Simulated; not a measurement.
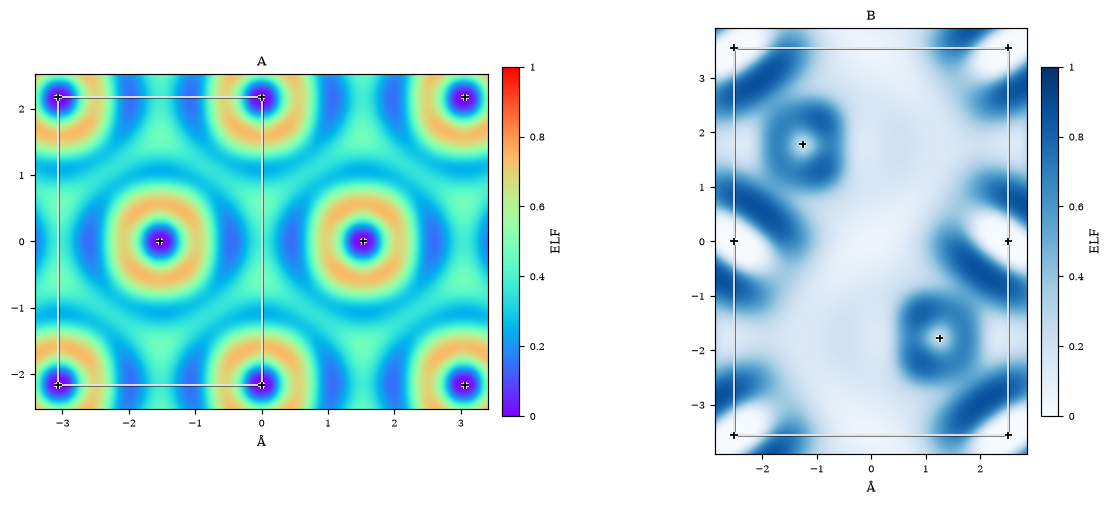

The electron localisation function of 2 systems, each on a plane through atoms (crosses mark nuclei in the plane).

All numbers below come from DFT PBE, scalar-relativistic, plane waves, PAW.

System 1: W, the (101) plane of the conventional cell. Space group Im-3m; changed on purpose from its base cell (strain -0.040 along x and y, -0.040 along z, atoms carried along); computed pressure about 43 GPa in this cell.

System 2: Be$_{2}$Re, the (101) plane of the conventional cell. Space group Pn-3m; started from the cuprite_224 prototype, which need not be the ambient phase; computed without spin polarisation.

```
Be Re
1.0
     5.03493    0.00000    0.00000
     0.00000    5.03493    0.00000
     0.00000    0.00000    5.03493
Be Re
4 2
Cartesian
  1.2587 1.2587 1.2587
  1.2587 3.7762 3.7762
  3.7762 3.7762 1.2587
  3.7762 1.2587 3.7762
  0.0000 0.0000 0.0000
  2.5175 2.5175 2.5175
```

**Which map belongs to which system?**

Panel A is system 1, W: the plane holds W. W–W (2.66 Å): the ELF is about 0.35 at the midpoint. Panel B is system 2, Be$_{2}$Re: the plane holds Be and Re. Be–Re (2.18 Å): the ELF is about 0.65 at the midpoint.

Wall-clock times: PBE single point, 2.6 s on one thread of Arm Neoverse V2; PBE cell relaxation (6 atoms), 26 s on one thread of Arm Neoverse V1. Each time covers all that its run computed. The hosts were shared, so the times are rough. The program was a development build.
